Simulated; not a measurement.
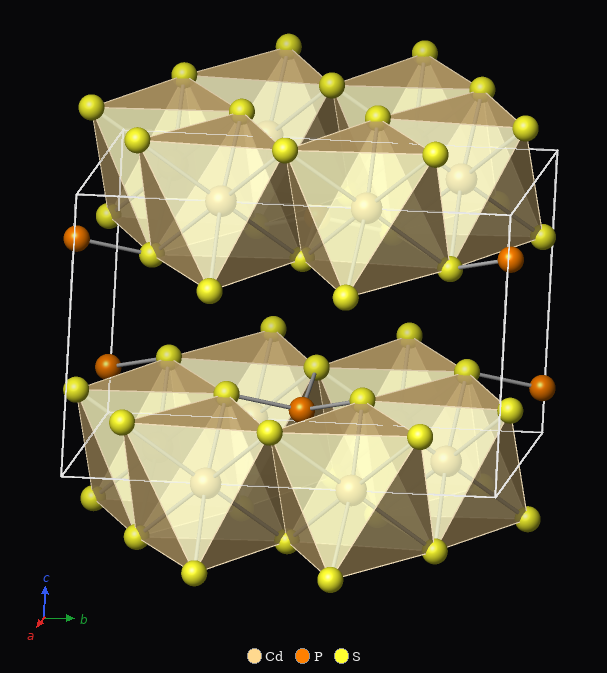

Shown here is a polyhedral view of the crystal, taken slightly off an axis. The conventional unit cell is outlined; an atom on or near a face, edge or corner is repeated at each equivalent position. A few atoms beyond the faces are included.

CdPS3, space group C2/m (No. 12), a = 6.213 Å, b = 10.762 Å, c = 6.892 Å, α = 90.00°, β = 107.18°, γ = 90.00°. Starting structure: a structure listed in the Materials Project. Earlier steps of the study may have refined or changed the cell and positions. A calculation with the program used it as input.

This one geometry was computed with an electronic-structure code (DFT, plane waves, PAW) at six levels of theory: HSE06, r2SCAN, PBE, PBE0, r2SCAN0 and dielectric-dependent PBE0 (fraction 1/eps_inf of PBE).

Question: Which level gives the highest pressure at this volume, and what does that say about its equilibrium volume?

Answer: Highest: PBE (2.7 GPa), which points to the largest equilibrium volume. Lowest, with the smallest volume: r2SCAN0 (-0.4 GPa). Levels within 0.5 GPa of each other can't be told apart.

Question: How does the band gap change with the level of theory?

Answer: PBE: a gap of 1.80 eV, indirect; r2SCAN: a gap of 2.30 eV, indirect; HSE06: a gap of 2.88 eV, indirect; dielectric-dependent PBE0 (fraction 1/eps_inf of PBE): a gap of 2.95 eV, indirect; PBE0: a gap of 3.57 eV, indirect; r2SCAN0: a gap of 3.89 eV, indirect.

Question: Collect the results in a table.

Answer:
| level | cutoff (eV) | k-mesh of the run's cell | gap (eV) | pressure (GPa) |
| --- | --- | --- | --- | --- |
| HSE06 | 420 | 4×4×2 | 2.88 | 0.6 |
| r2SCAN | 500 | 6×6×4 | 2.30 | 0.8 |
| PBE | 420 | 6×6×4 | 1.80 | 2.7 |
| PBE0 | 420 | 4×4×2 | 3.57 | 0.5 |
| r2SCAN0 | 500 | 4×4×2 | 3.89 | -0.4 |
| dielectric-dependent PBE0 (fraction 1/eps_inf of PBE) | 420 | 4×4×2 | 2.95 | 1.2 |

Gaps are taken on the k-mesh, the band path or extra points of each run.

Cost: 6 timed runs behind this (inputs of 10 atoms) took 16 s to 5.1 min of wall time each (median 3.1 min), on 4 threads of Intel Xeon Platinum 8259CL (Skylake/Cascade Lake). Among them: PBE band structure, 16 s; r2SCAN single point, 33 s; PBE0 single point, 3.1 min; HSE06 single point, 3.1 min; r2SCAN0 single point, 4.7 min. Launch command: `dft run input.yaml --threads 4 --pin off --max-ram 7372MiB --backend cpu --events-out ev --progress --plain --runs-dir out`. Each time covers all that its run computed. The hosts were shared, and the program was a development build.
